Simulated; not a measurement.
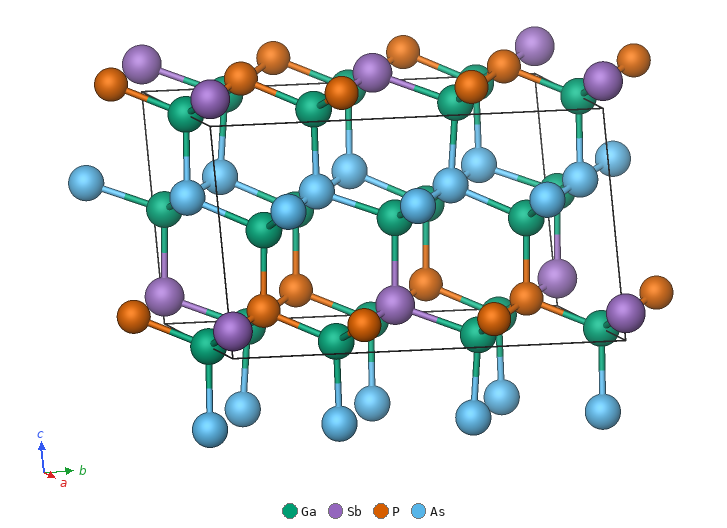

Crystal structure, ball-and-stick style, seen slightly off an axis. The frame is the conventional unit cell; atoms at its boundary are shown with their periodic copies. Some neighbours outside the box are added.

Size of the cell: a = 6.92 Å, b = 12.00 Å, c = 6.92 Å, α = 90.00°, β = 109.38°, γ = 90.00°.

The composition is Ga$_{6}$SbAs$_{3}$P$_{2}$.

**To which lattice type does it belong?**

Base-centred monoclinic.

**To which atoms is each As bonded?**

Each As has four Ga in a tetrahedral arrangement at about 2.4 Å.

**Which atoms are bonded to P?**

Four Ga in a tetrahedral arrangement at about 2.4 Å.

**Is the bonded network molecular, chain-like, layered or three-dimensional?**

The bonds build a three-dimensional framework.

The cell started as a structure listed in the Materials Project, with elements exchanged, so it need not be a known form of the compound. Atoms and cell were optimised with DFT PBEsol, scalar-relativistic, plane waves, PAW.

A run of the PBEsol cell relaxation behind this (12 atoms in its input) took 8.4 min on 2 threads of Arm Neoverse V2, with a peak memory of 1.5 GiB. The host was shared with other jobs. The program was a development build.
